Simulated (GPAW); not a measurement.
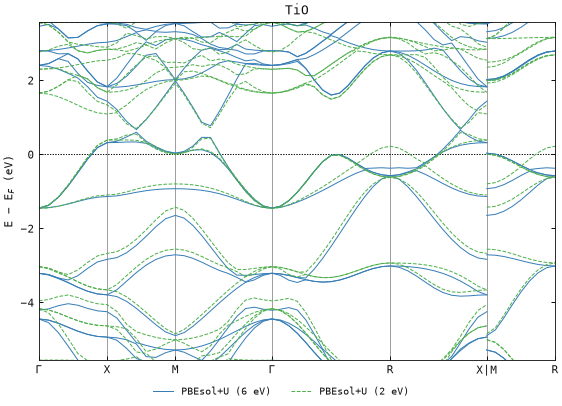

Band structures of TiO, space group Pm-3m, 6 atoms in the cell (cubic a = 4.087 Å), by two methods on the same cell. Each is counted from its own Fermi level.

What changes from one method to the other?

Answer. Both give a metal. Levels within 1 eV of the Fermi level in either run differ by 0.08 eV on average and by 0.59 eV at most (at R). Filled levels 1 to 5 eV under it lie 0.15 eV deeper on average in PBEsol+U (6 eV) than in PBEsol+U (2 eV).

Settings. PBEsol+U (6 eV): Ti d U = 6 eV, PAW data sets generated in the run's folder for this functional, no spin polarisation, no spin-orbit coupling, 7×7×7 k mesh, 800 eV cutoff, Fermi-Dirac smearing of 0.05 eV (GPAW). PBEsol+U (2 eV): Ti d U = 2 eV, PAW data sets generated in the run's folder for this functional, no spin polarisation, no spin-orbit coupling, 7×7×7 k mesh, 800 eV cutoff, Fermi-Dirac smearing of 0.05 eV (GPAW).

The cell is at −4 GPa in PBEsol+U (2 eV) and 2 GPa in PBEsol+U (6 eV). The cell comes from a database of computed structures, and whether it is the stable form of this composition wasn't checked.

Cost: of two timed runs behind this (PBEsol+U band structure; inputs of 6 atoms), the shorter took 2.8 min of wall time and the longer 3.6 min, on one thread of AMD EPYC 7R43 (Zen 3). The hosts were shared, so the times are rough.
